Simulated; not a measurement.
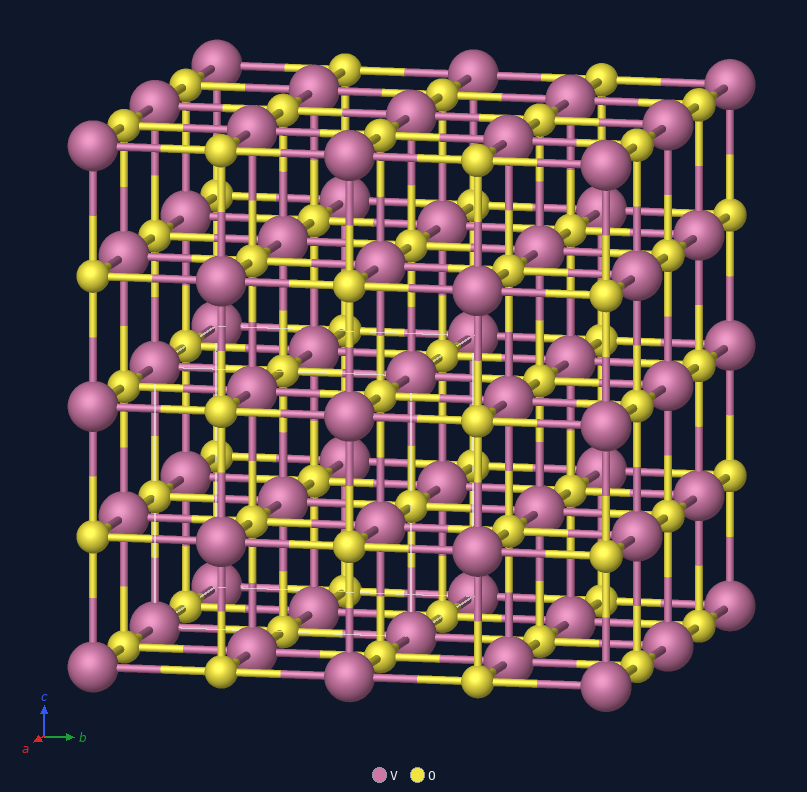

An orthographic ball-and-stick view of the structure, from a general direction. The conventional unit cell (solid box) is repeated to 2×2×2 cells.

Describe the arrangement of the atoms.

Formula: VO. The space group is Fm-3m (No. 225); the lattice is face-centred cubic. It belongs to the family called rock salt (NaCl type). Content of the cell: 4 V, 4 O (Z = 4). The neighbours of V are six O in an octahedral arrangement. About every O there are six V in an octahedral arrangement. Some metal-metal contacts may not be counted. The bonds build a three-dimensional framework.

Origin of the cell: a structure based on an entry of the Crystallography Open Database. A relaxation with the program, DFT PBE, scalar-relativistic, plane waves, PAW gave the geometry drawn.

Run time: a run of the PBE cell relaxation behind this (2 atoms in its input) needed 1.4 s of wall time on 2 threads of Arm Neoverse V2, with a peak memory of 0.27 GiB. The host was shared, and the program was a development build.
